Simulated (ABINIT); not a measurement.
# Run report: WSi2, geometry relaxation (part 1 of 4)

WSi2 (I4/mmm, 3 atoms in the cell), computed with Kohn-Sham DFT of a periodic cell, LDA, JTH PAW LDA v2.0, no spin polarisation (ABINIT 10.8.3).

The structure derives from an entry of the Crystallography Open Database.

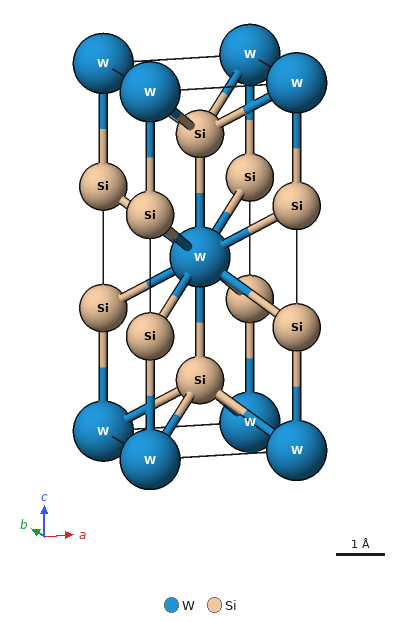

Fig. 1: The input geometry (ball-and-stick view of the cell 2 times as large as that of the calculation, set on its symmetry axes, seen slightly off an axis). An atom can appear more than once, as a periodic image.

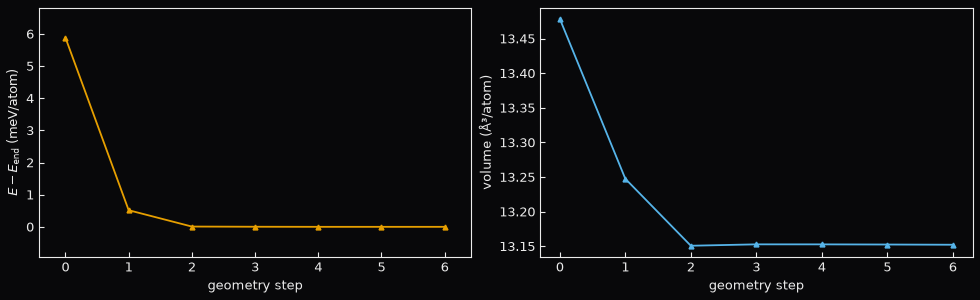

Fig. 2: Progress of the relaxation, step by step (steps are counted from 0).

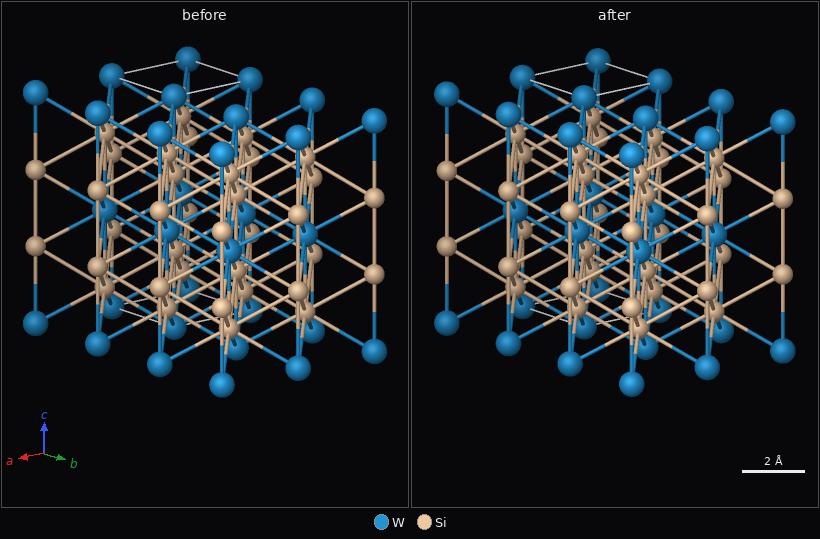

Fig. 3: Before (left) and after (right) the relaxation, at one scale (ball-and-stick view of the cell 2 times as large as that of the calculation, set on its symmetry axes, repeated 2 × 3 × 1, seen at an oblique angle). The energy falls by 5.9 meV per atom in 6 geometry steps. The largest force component goes from 0.083 to 0.00031 eV/Å. No atom moves by more than 0.005 Å relative to the cell. The volume changes by −2.4 %, with a = b 3.214 → 3.187 Å (−0.8 %), c 7.830 → 7.770 Å (−0.8 %). Among the contacts that change: W1–Si2 2.615 → 2.593 Å, Si2–Si3 2.589 → 2.567 Å. The space group stays I4/mmm (No. 139). (Atoms are counted from 1 in the order of the input.)

These pictures come from the run below.

**The input**
```
# Pseudopotentials
pp_dirpath "./"
pseudos "W.LDA_PW-JTH.xml, Si.LDA_PW-JTH.xml"

# Structure
acell 3*1.0 Angstrom
rprim
    -1.6069000000     1.6069000000     3.9149500000
     1.6069000000    -1.6069000000     3.9149500000
     1.6069000000     1.6069000000    -3.9149500000
ntypat 2
znucl 74 14
natom 3
typat 1 2 2
chkprim 0
chksymtnons 0
tolsym 1.0e-6
xred
            0.0            0.0            0.0
   0.6653000000   0.6653000000            0.0
   0.3347000000   0.3347000000            0.0

# Plane-wave basis
ecut 16.0
pawecutdg 32.0
ecutsm 0.5

# k points
kptopt 1
ngkpt 9 9 9
nshiftk 1
shiftk 0.0 0.0 0.0

# Exchange and correlation
ixc 7

# Bands and occupations
nband 15
occopt 3
tsmear 0.05 eV

# SCF cycle
nstep 80
tolvrs 1.0e-10

# Output
iomode 3
prteig 0
prtebands 0
prtwf 0
prtden 0

# Relaxation
ionmov 2
optcell 2
ntime 50
tolmxf 2.0e-5
dilatmx 1.08
```

Launched with:
```bash
abinit run.abi > log 2>&1
```

**The program's output**
```
.Version 10.8.3 of ABINIT
 Symmetries : space group I4/m m m (#139); Bravais tI (body-center tetrag.)
================================================================================
 Values of the parameters that define the memory need of the present run
     intxc =       0    ionmov =       2      iscf =      17    lmnmax =      18
     lnmax =       6     mgfft =      36  mpssoang =       3    mqgrid =    3001
     natom =       3  nloc_mem =       2    nspden =       1   nspinor =       1
    nsppol =       1      nsym =      16    n1xccc =       1    ntypat =       2
    occopt =       3   xclevel =       1
       mpw =        1065          nfft =       46656          nkpt =          75
 PAW method is used; the additional fine FFT grid is defined by:
   mgfftf=        48    nfftf =    110592
================================================================================
================================================================================

--------------------------------------------------------------------------------
------------- Echo of variables that govern the present computation ------------
--------------------------------------------------------------------------------
 -outvars: echo values of preprocessed input variables --------
            acell      1.8897261259E+00  1.8897261259E+00  1.8897261259E+00 Bohr
              amu      1.83850000E+02  2.80855000E+01
          chkprim           0
      chksymtnons           0
          dilatmx      1.08000000E+00
             ecut      1.60000000E+01 Hartree
           ecutsm      5.00000000E-01 Hartree
           ionmov           2
                       outvar_i_n : Printing only first  50 k-points.
              ixc           7
                       outvar_i_n : Printing only first  50 k-points.
         kptrlatt        9    0    0      0    9    0      0    0    9
          kptrlen      5.46588164E+01
            natom           3
            nband          15
            ngfft          36      36      36
          ngfftdg          48      48      48
             nkpt          75
            nstep          80
             nsym          16
            ntime          50
           ntypat           2
                       prtocc : prtvol=0, do not print more k-points.
           occopt           3
          optcell           2
        pawecutdg      3.20000000E+01 Hartree
           prtden           0
        prtebands           0
           prteig           0
            prtwf           0
            rprim     -1.6069000000E+00  1.6069000000E+00  3.9149500000E+00
                       1.6069000000E+00 -1.6069000000E+00  3.9149500000E+00
                       1.6069000000E+00  1.6069000000E+00 -3.9149500000E+00
          spgroup         139
           tolmxf      2.00000000E-05
           tolsym      1.00000000E-06
           tolvrs      1.00000000E-10
           tsmear      1.83746611E-03 Hartree
            typat      1  2  2
           useylm           1
                       outvars : Printing only first  50 k-points.
           xangst      0.0000000000E+00  0.0000000000E+00  0.0000000000E+00
                      -3.8735518488E-17 -5.8426343193E-17  5.2092324700E+00
                      -3.4285571006E-17 -1.4594746301E-17  2.6206675300E+00
            xcart      0.0000000000E+00  0.0000000000E+00  0.0000000000E+00
                      -7.3199521287E-17 -1.1040978717E-16  9.8440226945E+00
                      -6.4790339272E-17 -2.7580073386E-17  4.9523438988E+00
             xred      0.0000000000E+00  0.0000000000E+00  0.0000000000E+00
                       6.6530000000E-01  6.6530000000E-01 -3.0232703243E-17
                       3.3470000000E-01  3.3470000000E-01 -1.5209508155E-17
            znucl       74.00000   14.00000

================================================================================

 chkinp: Checking input parameters for consistency.

================================================================================
== DATASET  1 ==================================================================

--- !DatasetInfo
iteration_state: {dtset: 1, }
dimensions: {natom: 3, nkpt: 75, mband: 15, nsppol: 1, nspinor: 1, nspden: 1, mpw: 1065, }
cutoff_energies: {ecut:  16.0, pawecutdg:  32.0, }
electrons: {nelect:   2.20000000E+01, charge:   0.00000000E+00, occopt:   3.00000000E+00, tsmear:   1.83746611E-03, }
meta: {optdriver: 0, ionmov: 2, optcell: 2, iscf: 17, paral_kgb: 0, }
...

 Exchange-correlation functional for the present dataset will be:
  LDA: Perdew-Wang 92 LSD fit to Ceperley-Alder data - ixc=7
  J.P.Perdew and Y.Wang, PRB 45, 13244 (1992)

 Real(R)+Recip(G) space primitive vectors, cartesian coordinates (Bohr,Bohr^-1):
 R(1)= -3.0366009  3.0366009  7.3981833  G(1)=  0.0000000  0.1646578  0.0675842
 R(2)=  3.0366009 -3.0366009  7.3981833  G(2)=  0.1646578  0.0000000  0.0675842
 R(3)=  3.0366009  3.0366009 -7.3981833  G(3)=  0.1646578  0.1646578  0.0000000
 Unit cell volume ucvol=  2.7287297E+02 bohr^3
 Angles (23,13,12)=  1.38415317E+02  1.38415317E+02  6.02675125E+01 degrees

 Coarse grid specifications (used for wave-functions):

 getcut: wavevector=  0.0000  0.0000  0.0000  ngfft=  36  36  36
         ecut(hartree)=     18.662   => boxcut(ratio)=   2.16741

 Fine grid specifications (used for densities):

 getcut: wavevector=  0.0000  0.0000  0.0000  ngfft=  48  48  48
         ecut(hartree)=     37.325   => boxcut(ratio)=   2.04033

--- Pseudopotential description ------------------------------------------------
- pspini: atom type   1  psp file is ./W.LDA_PW-JTH.xml
 Pseudopotential format is: paw10
 basis_size (lnmax)=  6 (lmn_size= 18), orbitals=   0   0   1   1   2   2
 Spheres core radius: rc_sph= 2.41188978
 Shapefunction is BESSEL type: shapef(r,l)=aa(1,l)*jl(q(1,l)*r)+aa(2,l)*jl(q(2,l)*r)
 Radius for shape functions =  2.10354610
 Compensation charge density is not taken into account in XC energy/potential

- pspini: atom type   2  psp file is ./Si.LDA_PW-JTH.xml
 Pseudopotential format is: paw10
 basis_size (lnmax)=  4 (lmn_size=  8), orbitals=   0   0   1   1
 Spheres core radius: rc_sph= 1.90944987
 Shapefunction is BESSEL type: shapef(r,l)=aa(1,l)*jl(q(1,l)*r)+aa(2,l)*jl(q(2,l)*r)
 Radius for shape functions =  1.60149249
 Compensation charge density is not taken into account in XC energy/potential

   1.19076071E+03                                ecore*ucvol(ha*bohr**3)
--------------------------------------------------------------------------------

================================================================================

=== [ionmov= 2] Broyden-Fletcher-Goldfarb-Shanno method (forces)
================================================================================

--- Iteration: ( 1/50) Internal Cycle: (1/1)
--------------------------------------------------------------------------------

---SELF-CONSISTENT-FIELD CONVERGENCE--------------------------------------------

--- !BeginCycle
iteration_state: {dtset: 1, itime: 1, icycle: 1, }
solver: {iscf: 17, nstep: 80, nline: 4, wfoptalg: 10, }
tolerances: {tolvrs: 1.00E-10, }
...

     iter   Etot(hartree)      deltaE(h)  residm     nres2
 ETOT  1  -75.336900447396    -7.534E+01 7.614E+00 7.650E+00
 ETOT  2  -77.435250834397    -2.098E+00 3.897E-02 5.991E+00
 ETOT  3  -77.426233411006     9.017E-03 1.688E-02 1.671E+00
 ETOT  4  -77.423401898490     2.832E-03 7.957E-03 2.037E-01
 ETOT  5  -77.423602669535    -2.008E-04 3.382E-03 6.832E-03
 ETOT  6  -77.424049095457    -4.464E-04 1.320E-03 7.071E-03
 ETOT  7  -77.424152419965    -1.033E-04 7.678E-04 1.719E-04
 ETOT  8  -77.424193492703    -4.107E-05 5.403E-04 1.145E-03
 ETOT  9  -77.424206889377    -1.340E-05 4.765E-04 1.816E-05
 ETOT 10  -77.424213737284    -6.848E-06 5.554E-04 7.077E-05
 ETOT 11  -77.424216390681    -2.653E-06 3.711E-04 1.565E-05
 ETOT 12  -77.424217621792    -1.231E-06 3.730E-04 1.107E-06
 ETOT 13  -77.424218294176    -6.724E-07 2.023E-04 2.230E-06
 ETOT 14  -77.424218650393    -3.562E-07 1.866E-04 6.685E-07
 ETOT 15  -77.424218850337    -1.999E-07 9.047E-05 6.977E-07
 ETOT 16  -77.424218961320    -1.110E-07 8.027E-05 7.530E-07
 ETOT 17  -77.424219023111    -6.179E-08 3.696E-05 1.765E-07
 ETOT 18  -77.424219061157    -3.805E-08 3.222E-05 1.190E-06
 ETOT 19  -77.424219078968    -1.781E-08 1.458E-05 5.059E-08
 ETOT 20  -77.424219090823    -1.185E-08 1.259E-05 5.619E-08
 ETOT 21  -77.424219097575    -6.753E-09 5.662E-06 4.173E-08
 ETOT 22  -77.424219101462    -3.887E-09 4.879E-06 5.862E-08
 ETOT 23  -77.424219103716    -2.253E-09 2.186E-06 4.918E-08
 ETOT 24  -77.424219104986    -1.270E-09 1.885E-06 5.421E-08
 ETOT 25  -77.424219105718    -7.323E-10 8.413E-07 9.808E-09
 ETOT 26  -77.424219106172    -4.536E-10 7.273E-07 1.044E-08
 ETOT 27  -77.424219106435    -2.627E-10 3.622E-07 7.594E-09
 ETOT 28  -77.424219106582    -1.476E-10 2.798E-07 4.148E-09
 ETOT 29  -77.424219106675    -9.263E-11 3.556E-07 6.447E-09
 ETOT 30  -77.424219106720    -4.553E-11 2.077E-07 6.812E-10
 ETOT 31  -77.424219106751    -3.014E-11 3.487E-07 7.643E-10
 ETOT 32  -77.424219106768    -1.783E-11 2.029E-07 5.121E-10
 ETOT 33  -77.424219106779    -1.027E-11 3.421E-07 6.286E-12

 At SCF step   33       nres2   =  6.29E-12 < tolvrs=  1.00E-10 =>converged.

 Cartesian components of stress tensor (hartree/bohr^3)
  sigma(1 1)=  1.86625162E-04  sigma(3 2)=  0.00000000E+00
  sigma(2 2)=  1.86625162E-04  sigma(3 1)=  0.00000000E+00
  sigma(3 3)=  2.01395610E-04  sigma(2 1)=  0.00000000E+00

--- !ResultsGS
iteration_state: {dtset: 1, itime: 1, icycle: 1, }
comment   : Summary of ground state results
lattice_vectors:
- [ -3.0366009,   3.0366009,   7.3981833, ]
- [  3.0366009,  -3.0366009,   7.3981833, ]
- [  3.0366009,   3.0366009,  -7.3981833, ]
lattice_lengths: [   8.55424,    8.55424,    8.55424, ]
lattice_angles: [138.415, 138.415,  60.268, ] # degrees, (23, 13, 12)
lattice_volume:   2.7287297E+02
convergence: {deltae: -1.027E-11, res2:  6.286E-12, residm:  3.421E-07, diffor: null, }
etotal    :  -7.74242191E+01
entropy   :   0.00000000E+00
fermie    :   3.92418378E-01
cartesian_stress_tensor: # hartree/bohr^3
- [  1.86625162E-04,   0.00000000E+00,   0.00000000E+00, ]
- [  0.00000000E+00,   1.86625162E-04,   0.00000000E+00, ]
- [  0.00000000E+00,   0.00000000E+00,   2.01395610E-04, ]
pressure_GPa:  -5.6356E+00
xred      :
- [  0.0000E+00,   0.0000E+00,   0.0000E+00,  W]
- [  6.6530E-01,   6.6530E-01,  -3.0233E-17, Si]
- [  3.3470E-01,   3.3470E-01,  -1.5210E-17, Si]
cartesian_forces: # hartree/bohr
- [ -4.93483775E-20,  -4.93483775E-20,  -7.22801448E-20, ]
- [  1.01315740E-19,   1.01315740E-19,  -1.61025704E-03, ]
- [ -5.19673627E-20,  -5.19673627E-20,   1.61025704E-03, ]
force_length_stats: {min:   1.00473599E-19, max:   1.61025704E-03, mean:   1.07350470E-03, }
...

 Integrated electronic density in atomic spheres:
 ------------------------------------------------
 Atom  Sphere_radius  Integrated_density
    1        2.41189         11.89066258
    2        1.90945          1.58269653
    3        1.90945          1.58269653

---OUTPUT-----------------------------------------------------------------------

 Cartesian coordinates (xcart) [bohr]
  0.00000000000000E+00  0.00000000000000E+00  0.00000000000000E+00
 -7.31995212873840E-17 -1.10409787173139E-16  9.84402269448613E+00
 -6.47903392721556E-17 -2.75800733864002E-17  4.95234389875922E+00
 Reduced coordinates (xred)
  0.00000000000000E+00  0.00000000000000E+00  0.00000000000000E+00
  6.65300000000000E-01  6.65300000000000E-01 -3.02327032425952E-17
  3.34700000000000E-01  3.34700000000000E-01 -1.52095081546620E-17
 Cartesian forces (fcart) [Ha/bohr]; max,rms= 1.61026E-03 7.59082E-04 (free atoms)
 -4.93483774860816E-20 -4.93483774859084E-20 -7.22801448324736E-20
  1.01315740171163E-19  1.01315740171076E-19 -1.61025704433990E-03
 -5.19673626850811E-20 -5.19673626851677E-20  1.61025704433990E-03
 Gradient of E wrt nuclear positions in reduced coordinates (gred)
  5.34741760176548E-19  5.34741760177600E-19 -2.35039104045204E-19
  1.19129767687044E-02  1.19129767687044E-02 -1.19129767687044E-02
 -1.19129767687044E-02 -1.19129767687044E-02  1.19129767687044E-02
 Scale of Primitive Cell (acell) [bohr]
  1.88972612590778E+00  1.88972612590778E+00  1.88972612590778E+00
 Real space primitive translations (rprimd) [bohr]
 -3.03660091172122E+00  3.03660091172122E+00  7.39818329662267E+00
  3.03660091172122E+00 -3.03660091172122E+00  7.39818329662267E+00
  3.03660091172122E+00  3.03660091172122E+00 -7.39818329662267E+00
 Unitary Cell Volume (ucvol) [Bohr^3]=  2.72872967984757E+02
 Angles (23,13,12)= [degrees]
  1.38415317391385E+02  1.38415317391385E+02  6.02675125448745E+01
 Lengths [Bohr]
  8.55423908273313E+00  8.55423908273313E+00  8.55423908273313E+00
 Stress tensor in cartesian coordinates (strten) [Ha/bohr^3]
  1.86625161800909E-04  0.00000000000000E+00  0.00000000000000E+00
  0.00000000000000E+00  1.86625161800919E-04  0.00000000000000E+00
  0.00000000000000E+00  0.00000000000000E+00  2.01395610188285E-04
 Total energy (etotal) [Ha]= -7.74242191067787E+01

--- Iteration: ( 2/50) Internal Cycle: (1/1)
--------------------------------------------------------------------------------

---SELF-CONSISTENT-FIELD CONVERGENCE--------------------------------------------

--- !BeginCycle
iteration_state: {dtset: 1, itime: 2, icycle: 1, }
solver: {iscf: 17, nstep: 80, nline: 4, wfoptalg: 10, }
tolerances: {tolvrs: 1.00E-10, }
...
```

Cost: the LDA cell relaxation behind this (3 atoms in its input) took 7.1 min of wall time on one thread of AMD EPYC 7R43 (Zen 3). The host was shared with other jobs.
